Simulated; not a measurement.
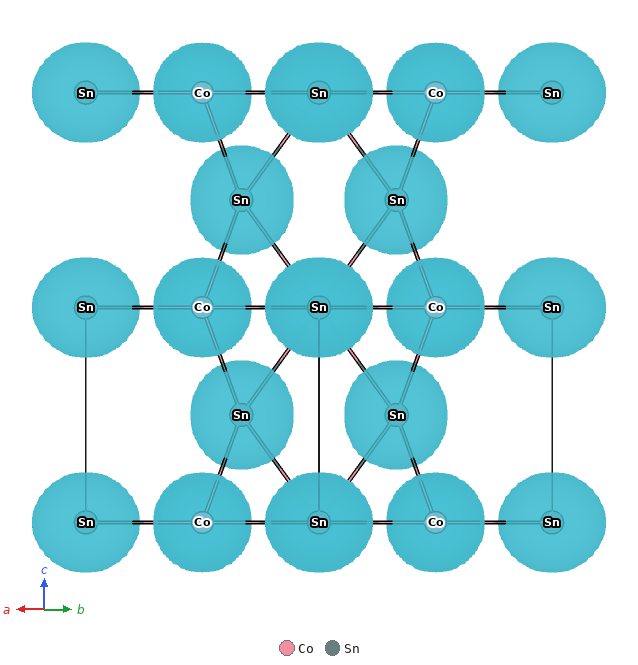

Figure. CoSn. Isosurface of the valence pseudo-density at 0.5 e/Å³ (cyan), seen along [110]. Sticks mark near contacts.

Space group P6/mmm; a cell that goes back to a database of computed crystals (as listed there, or changed since), not necessarily the ambient phase; computed without spin polarisation.

Level of theory: DFT r2SCAN, scalar-relativistic, plane waves, PAW.

```
Co Sn
1.0
     5.21972    0.00000    0.00000
    -2.60986    4.52041    0.00000
     0.00000    0.00000    4.16847
Co Sn
3 3
Direct
  0.00000 0.50000 0.00000
  0.50000 0.50000 0.00000
  0.50000 0.00000 0.00000
  0.66667 0.33333 0.50000
  0.33333 0.66667 0.50000
  0.00000 0.00000 0.00000
```

How is the density connected at this value?

At this value the density breaks into separate islands; it holds about 80 % of the electrons treated as valence (semicore included). It bridges none of the near contacts. It is pinched off along the shortest Co–Sn (2.57 Å) and Co–Co (2.61 Å) contacts. On the grid the lowest density along these lines, outside the cores, is 0.37 e/Å³ (Co–Sn, 2.57 Å) and 0.29 e/Å³ (Co–Co, 2.61 Å).

Time and hardware: the run behind this (6 atoms in its input) took 32 s (wall time) on 2 threads of Intel Xeon at 2.7 GHz, with a peak memory of 0.8 GiB. The command was `dft run input.yaml --threads 2 --pin off --max-ram 5120MiB --backend cpu --events-out ev --progress --plain --runs-dir out`. The host was shared with other jobs. The program was a development build.
